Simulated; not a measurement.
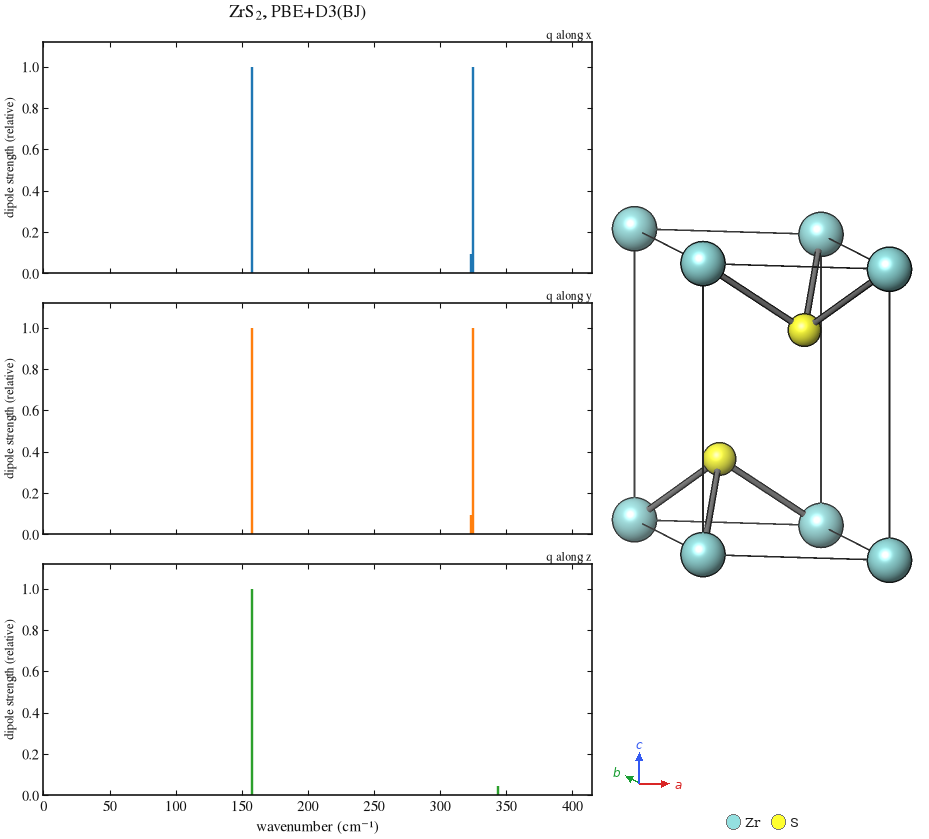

The plot gives the computed polar optical modes, transverse and longitudinal, for each direction of approach to the zone centre for ZrS₂, space group P-3m1 (No. 164). Each panel is scaled to its strongest line. The conventional cell is drawn beside the plot.

Starting cell:
```xyz
3
Lattice="3.6346 0.0000 0.0000 -1.8173 3.1477 0.0000 0.0000 0.0000 5.7202" Properties=species:S:1:pos:R:3 pbc="T T T"
Zr    0.0000    0.0000    0.0000
S     0.0000    2.0984    1.4606
S     1.8173    1.0492    4.2597
```

Calculation: optical phonons of an insulator on the approach to the zone centre along x, y and z with the field of polar modes, imaginary frequencies are negative; plane waves with PAW datasets. Level: PBE with D3(BJ), no spin polarisation.

wave cutoff 420 eV; k mesh 12×12×6; occupations fixed; pressure 0 GPa.

> Where do the polar lines stronger than 2 % of the strongest lie for each direction?

Along x the polar lines lie at 157.6, 323.4, 325.3 cm⁻¹; along y the polar lines lie at 157.6, 323.4, 325.3 cm⁻¹; along z the polar lines lie at 157.6, 343.6 cm⁻¹.

Limits of the calculation: a crossing between the sampled k points may be missed.

Timing: the PBE+D3(BJ) phonon run behind this needed 3.5 min (wall time) on one thread of Intel Xeon Platinum 8488C (Sapphire Rapids), with a peak memory of 1.4 GiB. Launch command: `dft run input.yaml --threads 1 --pin off --max-ram 3072MiB --backend cpu --events-out ev --progress --plain --runs-dir out`. The host was shared with other jobs. The program was a development build.
